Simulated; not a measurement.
Start from this file.

```
CELL_PARAMETERS angstrom
3.70433 0.00000 0.00000
0.00000 3.70433 0.00000
0.00000 0.00000 3.70433
ATOMIC_POSITIONS crystal
Tb 0.50000 0.50000 0.50000
Hg 0.00000 0.00000 0.00000
```

Characterise the structure given above.

Answer. It has the composition TbHg. The lattice is primitive cubic and the space group Pm-3m (No. 221). It belongs to the family called caesium chloride (CsCl, B2) type. The cell has 2 atoms, namely 1 Tb, 1 Hg. The neighbours of Tb are eight Hg in a cubic arrangement at 3.21 Å. The neighbours of Hg are eight Tb in a cubic arrangement at 3.21 Å. The bonds build a three-dimensional framework.

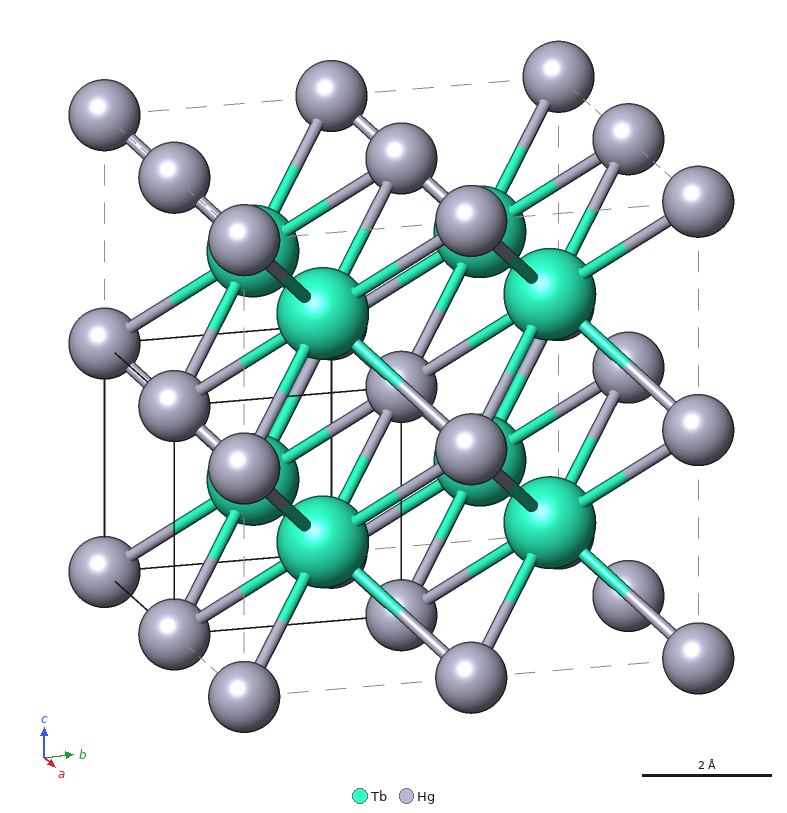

The image is a ball-and-stick drawing of a crystal, viewed slightly off an axis. 2×2×2 cells are drawn; the solid outline is the conventional unit cell.

Shown is a structure as deposited in the Crystallography Open Database, scaled to 101.2 % of the listed volume, as it stood before any relaxation. It went into a calculation with the program.

Time and hardware: the run behind this (2 atoms in its input) needed 11 s of wall time on one thread (processor not recorded). The program was a development build.
